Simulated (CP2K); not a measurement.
# TiSi: 6 runs along one coordinate

System: TiSi (2 atoms in the cell).
Method: Kohn-Sham DFT of a periodic cell, PBE, GTH-PBE with UZH-TZVP basis, no spin polarisation (CP2K 2026.2).

The 6 runs differ only in the geometry, by an even scaling of the cell at fixed fractional positions. The structure derives from a Materials Project entry.

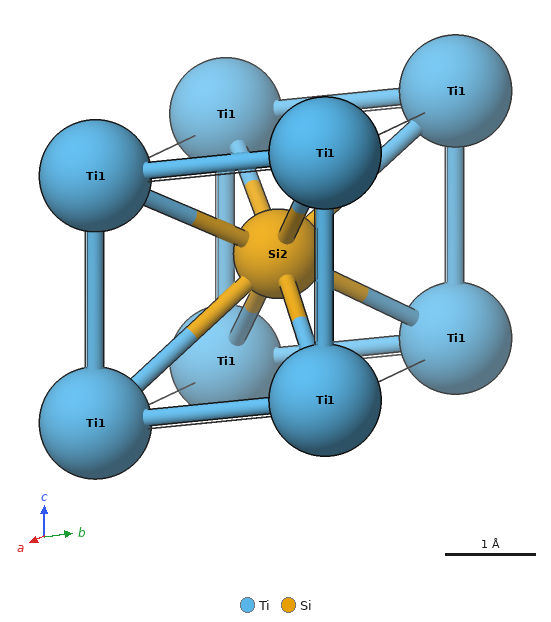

Figure 1. The structure of run 4 (ball-and-stick view of the cell of the calculation, seen slightly off an axis; atoms are numbered from 1 in the order of the input).

**Input of run 4**
```
&GLOBAL
  PROJECT tisi_eos
  RUN_TYPE ENERGY_FORCE
  PRINT_LEVEL LOW
&END GLOBAL
&FORCE_EVAL
  METHOD QS
  STRESS_TENSOR ANALYTICAL
  &DFT
    BASIS_SET_FILE_NAME BASIS_MOLOPT_UZH
    POTENTIAL_FILE_NAME POTENTIAL_UZH
    WFN_RESTART_FILE_NAME previous-RESTART.kp
    &MGRID
      CUTOFF 450
      REL_CUTOFF 60
      NGRIDS 4
    &END MGRID
    &QS
      METHOD GPW
      EPS_DEFAULT 1.0E-10
    &END QS
    &KPOINTS
      SCHEME MONKHORST-PACK 7 10 10
      GAMMA_CENTERED T
      SYMMETRY T
      SYMMETRY_BACKEND SPGLIB
    &END KPOINTS
    &SCF
      SCF_GUESS RESTART
      EPS_SCF 1.0E-6
      MAX_SCF 100
      ADDED_MOS 13
      CHOLESKY OFF
      EPS_EIGVAL 1.0E-7
      &DIAGONALIZATION ON
        ALGORITHM STANDARD
      &END DIAGONALIZATION
      &MIXING ON
        METHOD BROYDEN_MIXING
        ALPHA 0.4
        BETA 1.5
        NBUFFER 8
      &END MIXING
      &SMEAR ON
        METHOD FERMI_DIRAC
        ELECTRONIC_TEMPERATURE [K] 580.226
      &END SMEAR
    &END SCF
    &XC
      &XC_FUNCTIONAL
        &GGA_X_PBE
        &END GGA_X_PBE
        &GGA_C_PBE
        &END GGA_C_PBE
      &END XC_FUNCTIONAL
    &END XC
    &PRINT
      &KPOINTS ON
      &END KPOINTS
      &MULLIKEN ON
      &END MULLIKEN
      &MO ON
        ENERGIES T
        OCCUPATION_NUMBERS T
        &EACH
          QS_SCF 0
        &END EACH
        ADD_LAST NUMERIC
      &END MO
    &END PRINT
  &END DFT
  &SUBSYS
    &CELL
      A 3.8241083359 0.0000000000 0.0000000000
      B 0.0000000000 2.8188191361 0.0000000000
      C 0.0000000000 0.4720688515 2.7790092338
      PERIODIC XYZ
    &END CELL
    &COORD
      SCALED
      Ti  0.0000000000 0.0448360000 0.0448360000
      Si  0.5000000000 0.5566640000 0.5566640000
    &END COORD
    &KIND Ti
      BASIS_SET TZVP-MOLOPT-PBE-GTH-q12
      POTENTIAL GTH-PBE-q12
    &END KIND
    &KIND Si
      BASIS_SET TZVP-MOLOPT-PBE-GTH-q4
      POTENTIAL GTH-PBE-q4
    &END KIND
    &PRINT
      &ATOMIC_COORDINATES ON
      &END ATOMIC_COORDINATES
      &CELL ON
      &END CELL
    &END PRINT
  &END SUBSYS
  &PRINT
    &FORCES ON
    &END FORCES
    &STRESS_TENSOR ON
    &END STRESS_TENSOR
  &END PRINT
&END FORCE_EVAL
```

Command:
```bash
OMP_NUM_THREADS=1 cp2k.psmp -i tisi_eos.inp -o tisi_eos.out
```

Run 5 differs from it as follows:
```diff
-      A 3.8241083359 0.0000000000 0.0000000000
-      B 0.0000000000 2.8188191361 0.0000000000
-      C 0.0000000000 0.4720688515 2.7790092338
+      A 3.8489409040 0.0000000000 0.0000000000
+      B 0.0000000000 2.8371236694 0.0000000000
+      C 0.0000000000 0.4751343196 2.7970552540
```

**Results, with one run withheld**

```tsv
run	volume per atom (Å³)	free energy per atom, from the lowest run given (meV)	pressure (GPa)
1	13.803	21.31	9.32
2	14.097	7.50	5.81
3	14.391	0.00	2.62
4	14.978	0.78	−2.86
5	15.272	?	?
6	15.566	19.30	−7.29
```

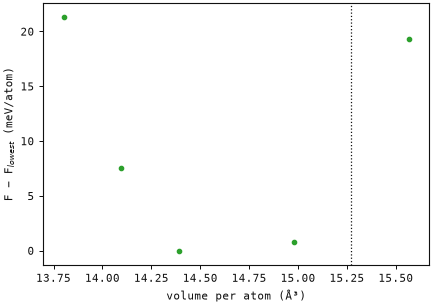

Figure 2. Free energy per atom of the runs given; the dotted line marks run 5.

Fit the runs given and predict run 5.

A cubic polynomial in V^(−2/3) (the Birch–Murnaghan form), fitted to the 5 runs given, misses them by at most 0.04 meV per atom. With x = V^(−2/3) − 0.16783 Å⁻², it reads F = −1.7524 + 842.92 x + 5.0235e+05 x² + 9.6027e+05 x³ (meV per atom). At run 5 it gives 8.08 meV per atom, and the run itself gives 7.83. The slope of the fit gives a pressure −dF/dV of −5.08 GPa there, and the run prints −5.19 GPa. The two needn't agree exactly: the fit is approximate, and the printed stress carries an error of its own. The fit has its minimum at 14.654 Å³ per atom, where V d²F/dV² gives 135 GPa. Cell shape and fractional positions are held, so this is the stiffness under even scaling; the relaxed bulk modulus wasn't computed.

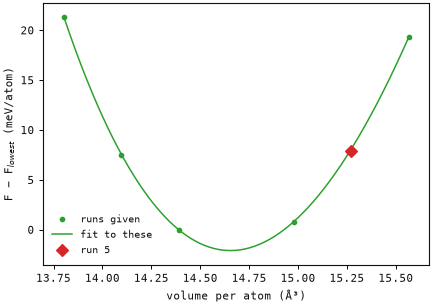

Figure 3. The fit and the withheld run.

**Some lines of the output (run 5)**
```
[...]
 CELL| Volume [angstrom^3]:                                            30.543623
 CELL_REF| Volume [angstrom^3]:                                        30.543623
                        Smear method:                                FERMI_DIRAC
  Step     Update method      Time    Convergence         Total energy    Change
  Fermi energy:                                                 0.39140915504159
  Total energy:                                               -62.04064788730027
  Total energy (extrapolated to T->0):                        -62.04048461588740
 MO| E(Fermi):            0.391409 a.u.         10.650785 eV
```

Time and hardware: 6 timed runs behind this (PBE single point; inputs of 2 atoms) took 52 to 63 s of wall time each (median 55 s), on one thread of Arm Neoverse V2. The hosts were shared, so the times are rough.
